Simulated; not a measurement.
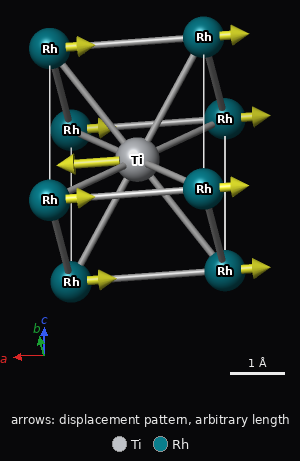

The lowest optical mode of crystalline TiRh, space group P4/mmm (No. 123), at the zone centre. Displacements are drawn as yellow arrows; their common scale and sign are arbitrary. A ball-and-stick model of the cell of the calculation, seen from a free direction.

All numbers below come from DFT LDA, scalar-relativistic, plane waves, PAW.

The input:
```yaml
crystal:
  lattice:
    - [2.9018926595, 0.0, 0.0]
    - [0.0, 2.9018926595, 0.0]
    - [0.0, 0.0, 3.3451473721]
  atoms:
    - { symbol: Ti, position: [0.5, 0.5, 0.5] }
    - { symbol: Rh, position: [0.0, 0.0, 0.0] }
basis:
  ecutwfc: 420
kpoints:
  mp_grid: { grid: [14, 14, 12] }
hamiltonian:
  xc: lda
scf:
  occupations: { method: fermi_dirac, width: 0.15 }
output:
  eigenvalues: true
phonons:
  method: dfpt
  eigenvectors: true
```

Launched with:
```bash
dft run input.yaml --threads 1 --pin off --max-ram 3072MiB --backend cpu --events-out ev --progress --plain --runs-dir out
```

The frequencies depend somewhat on the k-mesh and the smearing.

**Is this crystal at a minimum with respect to the drawn distortion?**

Yes: this softest mode has a real frequency, and so have all others here. That speaks for this wave vector alone: the rest of the zone wasn't checked in this run. This is the E_u mode (doubly degenerate; one member of the set is drawn) at 188 cm⁻¹, the lowest optical level, infrared-active by symmetry. The Ti sublattice moves against the Rh sublattice, along a; the kinetic energy is shared as Ti 68 %, Rh 32 %. The crystal is a metal, so free carriers screen the infrared response.

Time and hardware: a run of the LDA phonon calculation behind this took 99 s (wall time) on one thread of Arm Neoverse V1, with a peak memory of 1 GiB. The host was shared, so the time is rough. The program was a development build.
